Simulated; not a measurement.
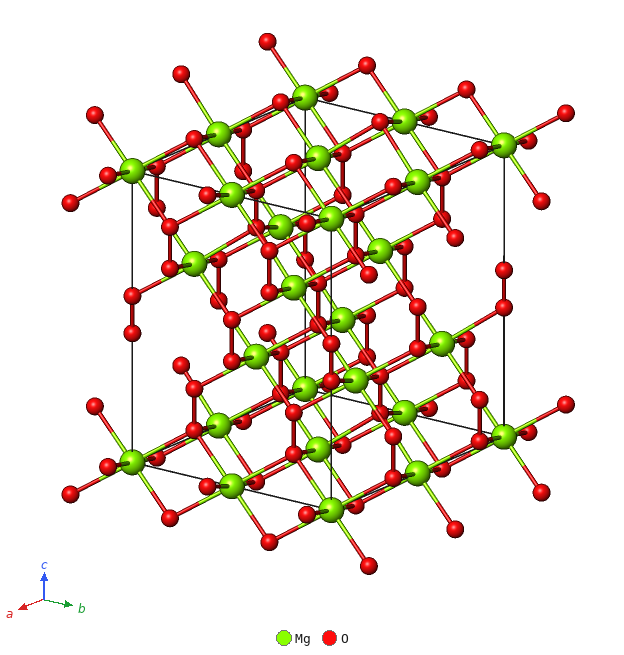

The crystal in a ball-and-stick representation, seen from a general direction. The parallelepiped is the conventional unit cell. A few atoms beyond the faces are included.

Summary of the structure:

The material is MgO2. Space group: R3m (No. 160). Lattice: rhombohedral (trigonal R). Cell content: 12 Mg, 24 O, that is 12 formula units. Numbers of contacts at bonding distance: Mg 6 and O 4.

Starting structure: a structure listed in the Materials Project. The cell was then strained or its atoms displaced on purpose. It was the input of a calculation with the program.

At this level of theory the run's own cell isn't at rest (force components up to 5.6 eV/Å), so its distances can differ from those at equilibrium, the more so the softer the solid.

Time and hardware: the r2SCAN single point behind this (12 atoms in its input) took 9.4 s of wall time on 2 threads of Intel Xeon 6975P-C (Granite Rapids), with a peak memory of 0.71 GiB. The host was shared, so the time is rough. The program was a development build.
